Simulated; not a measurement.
Input of the run:

```
crystal:
  lattice:
    - [3.148684, 3.92087, 0.0]
    - [3.148684, -3.92087, 0.0]
    - [0.0, 0.0, -6.51314]
  atoms:
    - { symbol: K, position: [0.373, 0.627, 0.75] }
    - { symbol: K, position: [0.627, 0.373, 0.25] }
    - { symbol: Au, position: [0.0, 0.0, 0.0] }
    - { symbol: Au, position: [0.0, 0.0, 0.5] }
    - { symbol: S, position: [0.792, 0.208, 0.75] }
    - { symbol: S, position: [0.208, 0.792, 0.25] }
  symmetry: { tolerance: 0.0003 }
kpoints:
  mp_grid: { grid: [5, 5, 4], shift: [0, 0, 0] }
  band_path:
    path:
      - [0.0, 0.0, 0.0]
      - [0.5, -0.5, 0.0]
      - [0.58877467, -0.41122533, 0.0]
      - [0.41122533, 0.41122533, 0.0]
      - [0.0, 0.0, 0.0]
      - [0.0, 0.0, -0.5]
      - [0.41122533, 0.41122533, -0.5]
      - [0.58877467, -0.41122533, -0.5]
      - [0.5, -0.5, -0.5]
      - [0.5, -0.5, 0.0]
      - [0.0, 0.0, 0.0]
    npoints: 6
magnetization:
  spin_polarized: false
scf:
  occupations: { method: methfessel_paxton, width: 0.2532 }
  lower_state_search: "off"
  max_iter: 200
hamiltonian:
  pseudopotentials: { kind: paw }
  xc: pbe
basis:
  ecutwfc: 420
  fft_grid_basis: typed
output:
  forces: true
  stress: true
  eigenvalues: true
  bader: true
  populations: true
  elf: true
  write_potential: true
  volumetric_format: npy
  dos:
    e_range: [-12, 8]
    de: 0.05
    projected: { site_lists: { Au: [Au], K: [K], S: [S] } }
checkpoint:
  read: saved_state
```

What will the band structure look like? The path is Γ–Y–C0–Σ0–Γ–Z–A0–E0–T–Y–Γ.

A semiconductor. The gap along this path is 2.04 eV and indirect, from the valence-band top at Y to the conduction-band bottom between Γ and Y; the smallest direct gap is 2.25 eV, at Γ. The top valence level at Y is a single band, not degenerate (spin aside). The top valence band spans 1.1 eV and the lowest conduction band 1.3 eV. The direct gaps are 2.68 eV at Y, 4.05 eV at A0 and 4.10 eV at T.

The atoms aren't at rest in this cell (largest force 0.4 eV/Å), so the relaxed material can differ. Spin-orbit coupling is left out, which matters for Au.

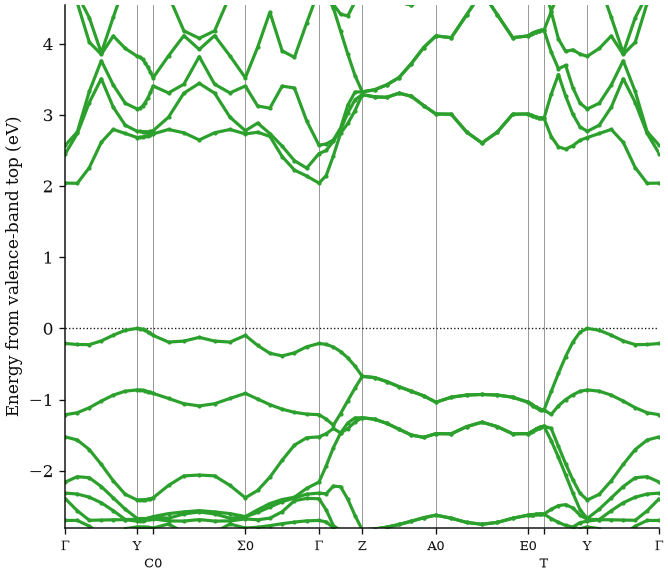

Band structure. Energies are counted from the top of the valence band. The path runs straight from each named point to the next. The path has few k points, so lines between them are rough.

(Drawn from a calculation with the program.)

The run behind this (6 atoms in its input) took 70 s on one thread (processor not recorded). The program was a development build.
